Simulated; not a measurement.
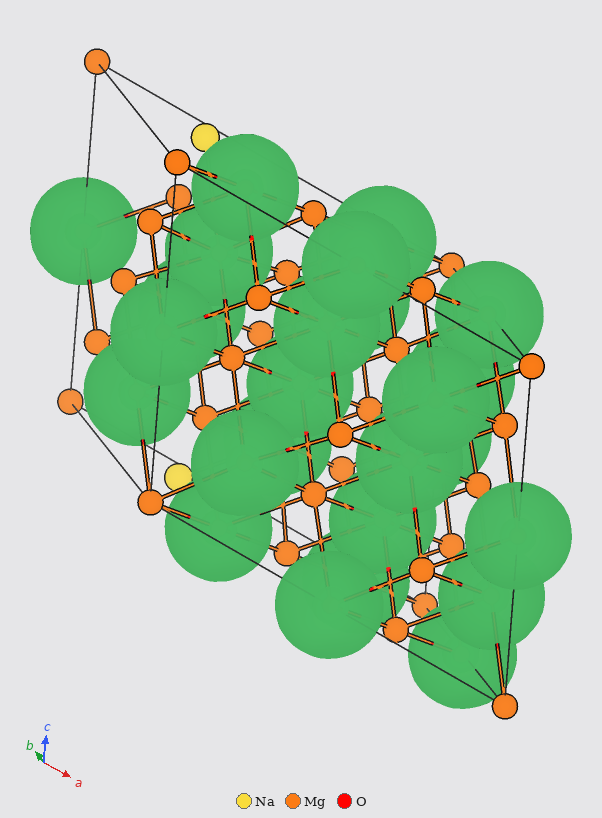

Figure. NaMg15O16 (cell charge −1, with a compensating background) (cell with a defect). Isosurface of the electron localisation function at 0.65 (green), seen slightly off an axis. Only the valence region is drawn (cores and ρ < 0.01 e/Å³ removed). Sticks mark near contacts.

Theory: DFT PBE, scalar-relativistic, plane waves, PAW.

Core electrons are frozen (PAW), and the valence fields are smoothed inside the atomic spheres.

The calculation's input:

```
crystal:
  lattice:
    - [4.2535896649, -4.2535896649, 4.2535896649]
    - [-4.2535896649, 4.2535896649, 4.2535896649]
    - [-4.2535896649, -4.2535896649, -4.2535896649]
  atoms:
    - { symbol: Na, position: [0.25, 0.75, 0.0] }
    - { symbol: Mg, position: [0.4990210218, 0.75, 0.7509789782] }
    - { symbol: Mg, position: [0.75, 0.75, 0.5] }
    - { symbol: Mg, position: [0.0009789782, -0.0009789782, 1.0] }
    - { symbol: Mg, position: [0.25, -0.0009789782, 0.7509789782] }
    - { symbol: Mg, position: [0.0009789782, 0.75, 0.2490210218] }
    - { symbol: Mg, position: [0.75, 0.25, 0.0] }
    - { symbol: Mg, position: [0.4990210218, -0.0009789782, 0.4980420435] }
    - { symbol: Mg, position: [0.7480420435, -0.0009789782, 0.2490210218] }
    - { symbol: Mg, position: [0.0009789782, 0.2519579565, 0.7509789782] }
    - { symbol: Mg, position: [0.4990210218, 0.5009789782, 0.0] }
    - { symbol: Mg, position: [0.25, 0.25, 0.5] }
    - { symbol: Mg, position: [0.7519579565, 0.5009789782, 0.7509789782] }
    - { symbol: Mg, position: [0.4990210218, 0.2480420435, 0.2490210218] }
    - { symbol: Mg, position: [0.0009789782, 0.5009789782, 0.5019579565] }
    - { symbol: Mg, position: [0.25, 0.5009789782, 0.2490210218] }
    - { symbol: O, position: [0.25, 0.0120337929, 0.2620337929] }
    - { symbol: O, position: [0.5120337929, 0.0120337929, 0.0] }
    - { symbol: O, position: [0.75, 0.0, 0.75] }
    - { symbol: O, position: [0.0, 0.25, 0.25] }
    - { symbol: O, position: [0.25, 0.25, 0.0] }
    - { symbol: O, position: [0.0, 0.0, 0.5] }
    - { symbol: O, position: [0.75, 0.5, 0.25] }
    - { symbol: O, position: [0.5, 0.25, 0.75] }
    - { symbol: O, position: [0.75, 0.25, 0.5] }
    - { symbol: O, position: [-0.0120337929, 0.4879662071, 0.0] }
    - { symbol: O, position: [0.5120337929, 0.75, 0.2620337929] }
    - { symbol: O, position: [0.25, 0.4879662071, 0.7379662071] }
    - { symbol: O, position: [0.75, 0.75, 0.0] }
    - { symbol: O, position: [0.5, 0.5, 0.5] }
    - { symbol: O, position: [-0.0120337929, 0.75, 0.7379662071] }
    - { symbol: O, position: [0.25, 0.75, 0.5] }
  host:
    lattice:
      - [0.0, 2.1267948325, 2.1267948325]
      - [2.1267948325, 0.0, 2.1267948325]
      - [2.1267948325, 2.1267948325, 0.0]
    atoms:
      - { symbol: Mg, position: [0.0, 0.0, 0.0] }
      - { symbol: O, position: [0.5, 0.5, 0.5] }
total_charge: -1
basis:
  ecutwfc: 420
  xc_grid: 2
kpoints:
  mp_grid: { grid: [2, 2, 2], shift: [0.5, 0.5, 0.5] }
hamiltonian:
  xc: pbe
scf:
  occupations: { method: gaussian, width: 0.02 }
output:
  forces: true
  stress: false
  eigenvalues: true
  charged_corrections:
    defect_position: [0.25, 0.75, 0.0]
    epsilon: [[11.1919, 0.0, 0.0], [0.0, 11.1919, 0.0], [0.0, 0.0, 11.1919]]
  write_density: true
  write_potential: true
  elf: true
  volumetric_format: npy
relax:
  adjacent_minimum: "off"
  f_tol: 0.03
  max_steps: 40
```

Run with:

```sh
dft run input.yaml --threads 8 --pin off --max-ram 16384MiB --backend cpu --events-out ev --progress --plain --runs-dir out
```

The fields are those of the run's last geometry, not of the input's.

Question: Describe the localisation domains.

Answer: The surface consists of 16 regions wrapped around O (the valence shell of each), counted in one cell of 32 atoms. Any copies at cell faces, edges or corners count once. Profiles from the grid: Mg–O (2.02 Å): the ELF peaks at about 0.85 in the valence shell of O, 0.6 Å from its nucleus, and is about 0.35 at the midpoint; an ionic contact with no shared pair. Na–O (2.23 Å): the ELF peaks at about 0.85 in the valence shell of O, 0.6 Å from its nucleus, and is about 0.10 at the midpoint (a closed-shell, largely ionic contact).

Question: Does the calculation give a band gap?

Answer: It is gapped, with a Kohn–Sham gap of 5.9 eV on the k-point mesh (the band edges may lie off the mesh, which would make the gap smaller).

The PBE relaxation behind this (32 atoms in its input) took 3.2 s (wall time) on 8 threads of Arm Neoverse V2, with a peak memory of 0.77 GiB. The machine was shared, and the program was a development build.
